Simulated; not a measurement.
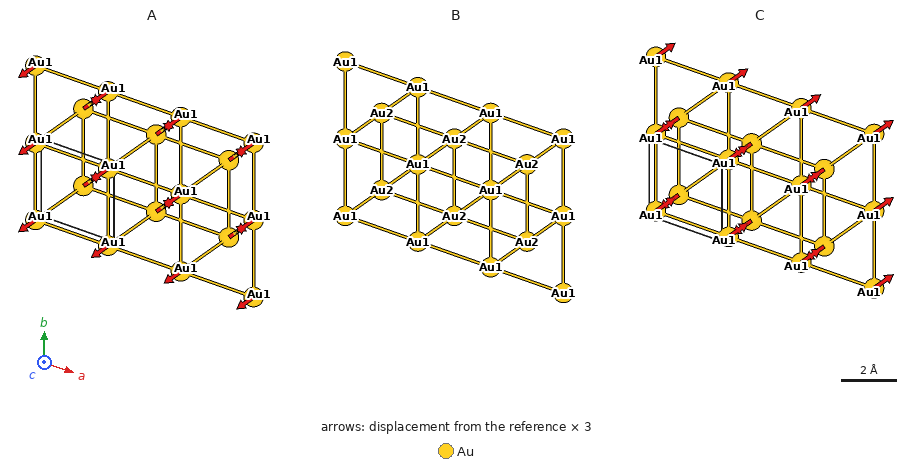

Energy scan for crystalline Au (Im-3m), in which a normal mode of wave vector (0, 0, 1/2) of the primitive cell, folded into a doubled cell, is frozen in with the cell fixed, the amplitude being the largest displacement of an atom. Style: ball-and-stick. Shown: the cell of the calculation, repeated 3 × 2 × 1 with one cell outlined, along the c axis. Red arrows: displacements from the reference.

Level of theory: DFT r2SCAN, scalar-relativistic, plane waves, PAW. (plane-wave cutoff 500 eV; k-point mesh 22 × 22 × 14; occupations gaussian; smearing width 0.15 eV; no spin polarisation). Energies (free energies at the smearing named) are counted from the relaxed crystal.

**Rank the frames from lowest to highest energy.**

Lowest first: B (the amplitude 0.00 Å, 0 meV/cell), A (the amplitude 0.2625 Å, 357 meV/cell), C (the amplitude −0.30 Å, 464 meV/cell). Over the whole scan: the harmonic wavenumber of the mode is 84 cm⁻¹, a stable vibration. Of the computed points the lowest is at the amplitude 0.00 Å, 0 meV/cell. At the ends of the scan the energy is 464 meV/cell (−0.30 Å) and 464 meV/cell (0.30 Å). The well is symmetric. At the highest point the shortest interatomic distance is 2.54 Å, against 2.84 Å in the reference. The distortion takes the space group from Im-3m to Cmcm.

Wall time of the runs, where recorded: r2SCAN single point (9 runs, 2 atoms), 30 to 46 s each; r2SCAN phonon run, 3.3 min. They ran on 2 threads of Intel Xeon at 2.7 GHz. Launch command: `dft run input.yaml --threads 2 --pin off --max-ram 5120MiB --backend cpu --events-out ev --progress --plain --runs-dir out`. The times give a sense of scale, and aren't a controlled comparison. The hosts were shared with other jobs. The program was a development build.
